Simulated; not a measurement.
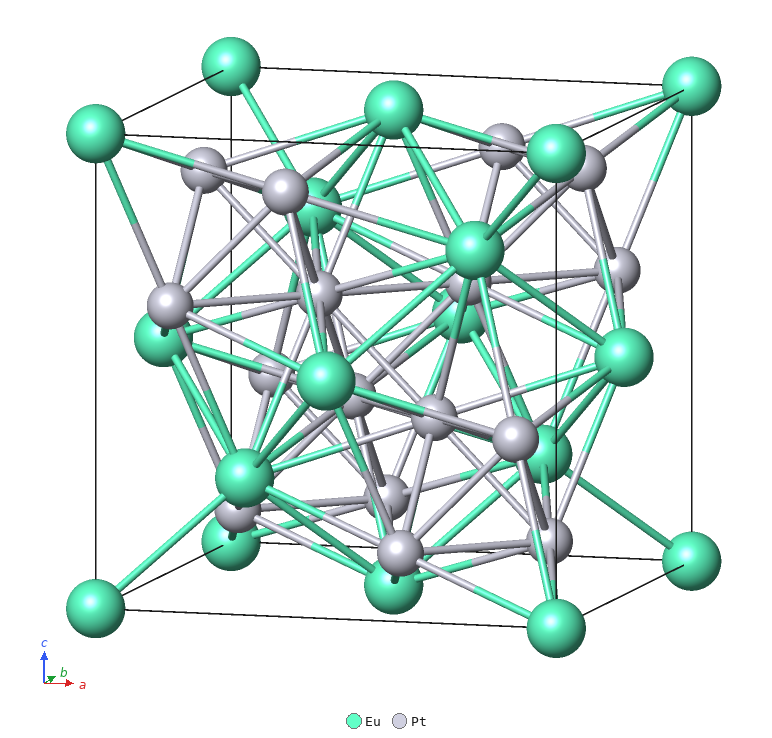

Crystal structure, ball-and-stick style, seen slightly off an axis. Lines trace the edges of the conventional unit cell.

The composition is EuPt$_{2}$.

Q: Which known structure type is this?

A: Cubic Laves phase (C15, MgCu₂ type).

Q: What is Pt bonded to?

A: Six Eu and six Pt.

Q: Does the bonding give isolated units, chains, sheets or a framework?

A: The bonds build a three-dimensional framework.

Provenance: a structure as deposited in the Crystallography Open Database. Earlier steps of the study may have refined or changed the cell and positions. It went into a calculation with the program.

At this level of theory the cell isn't at rest (compressed, at 6 GPa), so its distances can differ from those at equilibrium, the more so the softer the solid.

The run behind this (6 atoms in its input) took 9.5 s (wall time) on 2 threads (processor not recorded). The program was a development build.
